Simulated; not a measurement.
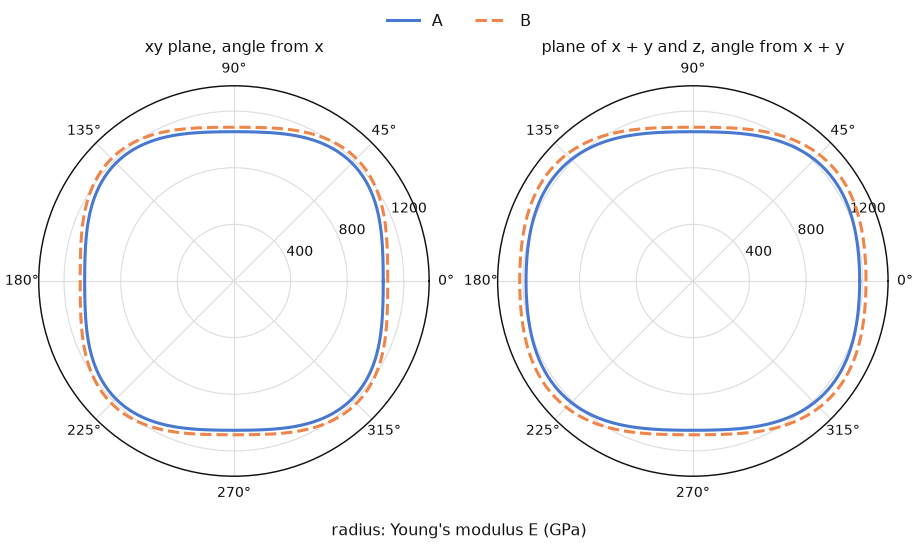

The figure compares two calculations of the directional Young's modulus. The first is for C, space group Fd-3m (No. 227).

The given structure:
```xyz
2
Lattice="0.0000 1.7665 1.7665 1.7665 0.0000 1.7665 1.7665 1.7665 0.0000" Properties=species:S:1:pos:R:3 pbc="T T T"
C     1.7665    1.7665    1.7665
C     2.6497    2.6497    2.6497
```

Method: elastic stress-strain coefficients at zero temperature from small strains of the given cell, Voigt order xx yy zz yz xz xy, Cartesian axes of the cell vectors; plane waves with PAW datasets, Γ-centred k mesh. Level: PBE, no spin polarisation.

- wave cutoff: 420 eV
- k mesh: 12×12×12
- occupations: fixed
- ions: relaxed
- strain amplitude: 0.002

In the second, the cell is expanded by 1.5 % in volume, to 5.59 Å³/atom.

Question: Which of A and B is the second calculation, and what did the change do?

Answer: A. The bulk modulus falls from 487.8 to 460.8 GPa (−5.5 %), the shear modulus falls from 549.2 to 534.0 GPa (−2.8 %), the least Young's modulus over all directions falls from 1086.1 to 1054.4 GPa (−2.9 %) and the largest falls from 1276.6 to 1226.3 GPa (−3.9 %). The shift of the bulk modulus amounts to a pressure derivative K′ = −d ln K/d ln V of 3.86.

Cost: of two timed runs behind this (PBE elastic-constant; inputs of 2 atoms), the shorter took 5.4 s of wall time and the longer 5.5 s, on one thread of Intel Xeon 6975P-C (Granite Rapids). Launch command: `dft run input.yaml --threads 1 --pin off --max-ram 3072MiB --backend cpu --events-out ev --progress --plain --runs-dir out`. The hosts were shared, and the program was a development build.
